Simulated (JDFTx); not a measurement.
BaTiO3: single-point calculation at one volume of an equation of state

BaTiO3 (5 atoms in the cell), computed with Kohn-Sham DFT of a periodic cell, PBEsol, PseudoDojo-SR-PBEsol-0.4.1-standard, no spin polarisation (JDFTx 1.7.0 (patched build)).

The structure derives from an entry of the Crystallography Open Database. It belongs to a series of runs on one base structure; here: volume scaled by 1.02.

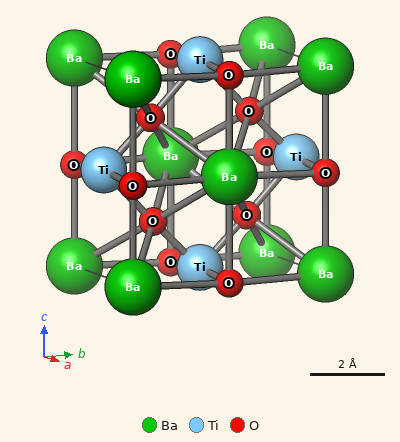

**Figure 1.** The structure as given in the input (ball-and-stick view of the cell 2 times as large as that of the calculation, set on its symmetry axes, seen slightly off an axis). An atom can appear more than once, as a periodic image.

**Key numbers**

```tsv
quantity	value
outcome	converged
space group (tolerance 0.01 Å)	Amm2 (38)
electrons treated	40
free energy	−3600.3301 eV
gap on the k-point mesh	1.89 eV
pressure	−6.70 GPa
largest force (length of the vector)	0.359 eV/Å
hardware	1 thread of AMD EPYC (Zen 5), 32 GiB of memory available, shared host
wall time	4.1 min
peak memory	0.64 GiB
```

The cell is under a tension of 6.7 GPa at this level, so it is not at its volume of zero pressure.

**Input file**
```
lattice \
    7.5813824298     0.0000000000     0.0000000000 \
    0.0000000000     5.3964681509    -5.3964681509 \
    0.0000000000     5.4121616409     5.4121616409
coords-type Lattice
ion Ba     0.0000000000     0.0000000000     0.0000000000 1
ion Ti     0.5000000000     0.5124000000     0.5124000000 1
ion O      0.5000000000     0.9918400000     0.5052400000 1
ion O      0.5000000000     0.5052400000     0.9918400000 1
ion O      0.0000000000     0.4874000000     0.4874000000 1

ion-species pseudo/Ba.upf
ion-species pseudo/Ti.upf
ion-species pseudo/O.upf
elec-cutoff 42 336
elec-ex-corr gga-PBEsol
kpoint-folding 7 7 7
elec-smearing Fermi 0.0018374661
elec-n-bands 27
electronic-SCF nIterations 100 energyDiffThreshold 1e-09
electronic-minimize nIterations 30 energyDiffThreshold 1e-7
forces-output-coords Cartesian

dump-name run.$VAR
dump End Ecomponents EigStats BandEigs Kpoints Forces Stress
```

Launch command:
```bash
jdftx -c 1 -i BaTiO3.in -o BaTiO3.out
```

**What the program printed**
```
*************** JDFTx 1.7.0 (patched build) ***************

Input parsed successfully to the following command list (including defaults):
[... the input with its defaults ...]

---------- Setting up symmetries ----------

Found 8 point-group symmetries of the bravais lattice
Found 4 space-group symmetries with basis
Applied RMS atom displacement 0 bohrs to make symmetries exact.

---------- Initializing the Grid ----------
R =
[      7.58138            0            0  ]
[            0      5.39647     -5.39647  ]
[            0      5.41216      5.41216  ]
unit cell volume = 442.852
G =
[   0.828765          0         -0  ]
[         -0   0.582157   0.580469  ]
[          0  -0.582157   0.580469  ]
Minimum fftbox size, Smin = [  64  64  64  ]
Chosen fftbox size, S = [  64  64  64  ]

---------- Initializing tighter grid for wavefunction operations ----------
R =
[      7.58138            0            0  ]
[            0      5.39647     -5.39647  ]
[            0      5.41216      5.41216  ]
unit cell volume = 442.852
G =
[   0.828765          0         -0  ]
[         -0   0.582157   0.580469  ]
[          0  -0.582157   0.580469  ]
Minimum fftbox size, Smin = [  48  48  48  ]
Chosen fftbox size, S = [  48  48  48  ]

---------- Exchange Correlation functional ----------
Initalized PBEsol GGA exchange.
Initalized PBEsol GGA correlation.

---------- Setting up pseudopotentials ----------
Width of ionic core gaussian charges (only for fluid interactions / plotting) set to 0

Reading pseudopotential file 'pseudo/Ba.upf':
  'Ba' pseudopotential, 'PBESOL' functional
  Generated using ONCVPSP code by D. R. Hamann
  10 valence electrons, 3 orbitals, 6 projectors, 1001 radial grid points, with lMax = 2
    5S    l: 0   occupation:  2.0   eigenvalue: -1.238581
    5P    l: 1   occupation:  6.0   eigenvalue: -0.688736
    6S    l: 0   occupation:  2.0   eigenvalue: -0.119319
  Core radius for overlap checks: 2.08 bohrs.

Reading pseudopotential file 'pseudo/Ti.upf':
  'Ti' pseudopotential, 'PBESOL' functional
  Generated using ONCVPSP code by D. R. Hamann
  12 valence electrons, 4 orbitals, 6 projectors, 1001 radial grid points, with lMax = 2
    3S    l: 0   occupation:  2.0   eigenvalue: -2.295026
    3P    l: 1   occupation:  6.0   eigenvalue: -1.424955
    3D    l: 2   occupation:  2.0   eigenvalue: -0.157121
    4S    l: 0   occupation:  2.0   eigenvalue: -0.164537
  Core radius for overlap checks: 1.61 bohrs.

Reading pseudopotential file 'pseudo/O.upf':
  'O' pseudopotential, 'PBESOL' functional
  Generated using ONCVPSP code by D. R. Hamann
  6 valence electrons, 2 orbitals, 5 projectors, 936 radial grid points, with lMax = 2
    2S    l: 0   occupation:  2.0   eigenvalue: -0.874950
    2P    l: 1   occupation:  4.0   eigenvalue: -0.329796
  Core radius for overlap checks: 1.39 bohrs.

Initialized 3 species with 5 total atoms.

Folded 1 k-points by 7x7x7 to 343 k-points.

---------- Setting up k-points, bands, fillings ----------
Adding inversion symmetry to k-mesh for non-inversion-symmetric unit cell.
Reduced to 64 k-points under symmetry.
Computing the number of bands and number of electrons
Calculating initial fillings.
nElectrons:  40.000000   nBands: 27   nStates: 64

----- Setting up reduced wavefunction bases (one per k-point) -----
average nbasis = 5756.930 , ideal nbasis = 5757.404

---------- Setting up ewald sum ----------
Optimum gaussian width for ewald sums = 2.325420 bohr.
Real space sum over 729 unit cells with max indices [  4  4  4  ]
Reciprocal space sum over 2197 terms with max indices [  6  6  6  ]

---------- Allocating electronic variables ----------
Initializing wave functions:  linear combination of atomic orbitals
Ba pseudo-atom occupations:   s ( 2 2 )  p ( 6 )
Ti pseudo-atom occupations:   s ( 2 2 )  p ( 6 )  d ( 2 )
O pseudo-atom occupations:   s ( 2 )  p ( 4 )
	FillingsUpdate:  mu: +0.644602809  nElectrons: 40.000000
LCAOMinimize: Iter:   0  F: -131.3432457327686222  |grad|_K:  7.498e-03  alpha:  1.000e+00
	FillingsUpdate:  mu: +0.600830317  nElectrons: 40.000000
LCAOMinimize: Iter:   1  F: -131.6265338036386368  |grad|_K:  6.673e-03  alpha:  9.607e-02  linmin: -2.803e-01  cgtest:  8.339e-01
LCAOMinimize: 	Predicted alpha/alphaT>3.000000, increasing alphaT to 2.881984e-01.
[... 16 lines of inner loops ...]
LCAOMinimize: Iter:   8  F: -132.0152866872905406  |grad|_K:  3.801e-07  alpha:  7.294e-01  linmin:  7.137e-05  cgtest:  3.758e-05
	FillingsUpdate:  mu: +0.500144253  nElectrons: 40.000000
LCAOMinimize: Iter:   9  F: -132.0152866885061655  |grad|_K:  2.497e-07  alpha:  3.354e-01  linmin:  2.266e-05  cgtest:  5.028e-05
LCAOMinimize: Converged (|Delta F|<1.000000e-06 for 2 iters).

-------- Electronic minimization -----------
Will mix electronic density at each iteration.
	FillingsUpdate:  mu: +0.500144253  nElectrons: 40.000000
	FillingsUpdate:  mu: +0.482962161  nElectrons: 40.000000
SCF: Cycle:  0   F: -132.105009451959148   dF: -8.972e-02   |Residual|: 4.789e-01   |deigs|: 5.930e-02
	FillingsUpdate:  mu: +0.412850238  nElectrons: 40.000000
SCF: Cycle:  1   F: -132.265173655906267   dF: -1.602e-01   |Residual|: 1.245e-01   |deigs|: 5.635e-02
	FillingsUpdate:  mu: +0.403758858  nElectrons: 40.000000
SCF: Cycle:  2   F: -132.304290379266433   dF: -3.912e-02   |Residual|: 6.320e-02   |deigs|: 3.249e-02
	FillingsUpdate:  mu: +0.399920654  nElectrons: 40.000000
SCF: Cycle:  3   F: -132.309265985114479   dF: -4.976e-03   |Residual|: 2.472e-02   |deigs|: 5.471e-03
	FillingsUpdate:  mu: +0.400565430  nElectrons: 40.000000
SCF: Cycle:  4   F: -132.309258508571077   dF: +7.477e-06   |Residual|: 1.755e-02   |deigs|: 2.062e-03
	FillingsUpdate:  mu: +0.399249713  nElectrons: 40.000000
SCF: Cycle:  5   F: -132.309681132096642   dF: -4.226e-04   |Residual|: 2.764e-03   |deigs|: 1.566e-03
	FillingsUpdate:  mu: +0.398937247  nElectrons: 40.000000
SCF: Cycle:  6   F: -132.309684825224764   dF: -3.693e-06   |Residual|: 2.060e-03   |deigs|: 3.714e-04
	FillingsUpdate:  mu: +0.399124773  nElectrons: 40.000000
SCF: Cycle:  7   F: -132.309688296842154   dF: -3.472e-06   |Residual|: 5.640e-04   |deigs|: 2.063e-04
	FillingsUpdate:  mu: +0.399215070  nElectrons: 40.000000
SCF: Cycle:  8   F: -132.309688804672021   dF: -5.078e-07   |Residual|: 1.020e-04   |deigs|: 1.134e-04
	FillingsUpdate:  mu: +0.399223584  nElectrons: 40.000000
SCF: Cycle:  9   F: -132.309689047782143   dF: -2.431e-07   |Residual|: 8.748e-05   |deigs|: 2.590e-04
	FillingsUpdate:  mu: +0.399227592  nElectrons: 40.000000
SCF: Cycle: 10   F: -132.309689192494375   dF: -1.447e-07   |Residual|: 5.249e-05   |deigs|: 2.651e-04
	FillingsUpdate:  mu: +0.399223626  nElectrons: 40.000000
SCF: Cycle: 11   F: -132.309689258551799   dF: -6.606e-08   |Residual|: 2.810e-05   |deigs|: 2.817e-04
	FillingsUpdate:  mu: +0.399218032  nElectrons: 40.000000
SCF: Cycle: 12   F: -132.309689291200982   dF: -3.265e-08   |Residual|: 1.380e-05   |deigs|: 1.584e-04
	FillingsUpdate:  mu: +0.399220658  nElectrons: 40.000000
SCF: Cycle: 13   F: -132.309689308352944   dF: -1.715e-08   |Residual|: 6.963e-06   |deigs|: 1.500e-04
	FillingsUpdate:  mu: +0.399220238  nElectrons: 40.000000
SCF: Cycle: 14   F: -132.309689317597190   dF: -9.244e-09   |Residual|: 1.223e-05   |deigs|: 1.512e-04
	FillingsUpdate:  mu: +0.399220051  nElectrons: 40.000000
SCF: Cycle: 15   F: -132.309689323188735   dF: -5.592e-09   |Residual|: 1.041e-05   |deigs|: 4.307e-04
	FillingsUpdate:  mu: +0.399220881  nElectrons: 40.000000
SCF: Cycle: 16   F: -132.309689325908636   dF: -2.720e-09   |Residual|: 7.738e-06   |deigs|: 2.321e-04
	FillingsUpdate:  mu: +0.399220901  nElectrons: 40.000000
SCF: Cycle: 17   F: -132.309689327270206   dF: -1.362e-09   |Residual|: 8.370e-06   |deigs|: 7.881e-05
	FillingsUpdate:  mu: +0.399221144  nElectrons: 40.000000
SCF: Cycle: 18   F: -132.309689328028014   dF: -7.578e-10   |Residual|: 7.643e-06   |deigs|: 6.126e-05
	FillingsUpdate:  mu: +0.399221142  nElectrons: 40.000000
SCF: Cycle: 19   F: -132.309689328370411   dF: -3.424e-10   |Residual|: 8.321e-06   |deigs|: 4.756e-05
SCF: Converged (|Delta E|<1.000000e-09 for 2 iters).

Setting wave functions to eigenvectors of Hamiltonian

# Stress tensor in Cartesian coordinates [Eh/a0^3]:
[  0.000223894            0            0  ]
[            0  0.000219412            0  ]
[            0            0  0.000239869  ]

# Ionic positions in lattice coordinates:
ion Ba   0.000000000000000   0.000000000000000   0.000000000000000 1
ion Ti   0.500000000000000   0.512400000000000   0.512400000000000 1
ion O   0.500000000000000   0.991840000000000   0.505240000000000 1
ion O   0.500000000000000   0.505240000000000   0.991840000000000 1
ion O   0.000000000000000   0.487400000000000   0.487400000000000 1

# Forces in Cartesian coordinates:
force Ba   0.000000000000000   0.000000000000000   0.002976657428650 1
force Ti   0.000000000000000   0.000000000000000   0.005958736830775 1
force O   0.000000000000000  -0.001995588889656  -0.006688447537832 1
force O   0.000000000000000   0.001995588889656  -0.006688447537832 1
force O   0.000000000000000  -0.000000000000000   0.004435680438513 1

# Energy components:
   Eewald =     -102.7781142502442293
       EH =       29.9280669930032417
     Eloc =      -95.5849039410662868
      Enl =       -3.4265668532429330
      Exc =      -27.6860006586346010
 Exc_core =        4.8820978717078871
       KE =       62.3557315101317684
-------------------------------------
     Etot =     -132.3096893283451720
       TS =        0.0000000000252244
-------------------------------------
        F =     -132.3096893283704105

IonicMinimize: Iter:   0  F: -132.309689328370411  |grad|_K:  3.281e-03
IonicMinimize: None of the convergence criteria satisfied after 0 iterations.

#--- Lowdin population analysis ---
# oxidation-state Ba +1.771
# oxidation-state Ti +1.212
# oxidation-state O -0.875 -0.875 -0.878

Dumping 'run.eigStats' ...
	eMin: -1.705376 at state 0 ( [ +0.000000 +0.000000 +0.000000 ] spin 0 )
	HOMO: +0.362339 at state 62 ( [ +0.428571 +0.428571 +0.428571 ] spin 0 )
	mu  : +0.399221
	LUMO: +0.431733 at state 0 ( [ +0.000000 +0.000000 +0.000000 ] spin 0 )
	eMax: +0.685010 at state 30 ( [ +0.142857 +0.428571 +0.428571 ] spin 0 )
	HOMO-LUMO gap: +0.069395
	Optical gap  : +0.074683 at state 0 ( [ +0.000000 +0.000000 +0.000000 ] spin 0 )
Done!
```

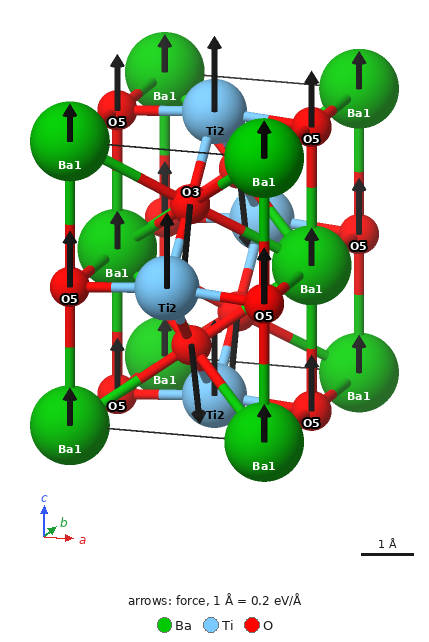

**Figure 2.** Forces on the atoms as black arrows (ball-and-stick view of the cell 2 times as large as that of the calculation, set on its symmetry axes, seen slightly off an axis; atoms are numbered from 1 in the order of the input). The largest act on O3, O4 (0.36 eV/Å); Ti2 (0.31 eV/Å); O5 (0.23 eV/Å); Ba1 (0.15 eV/Å). The geometry is not a stationary point of this energy.
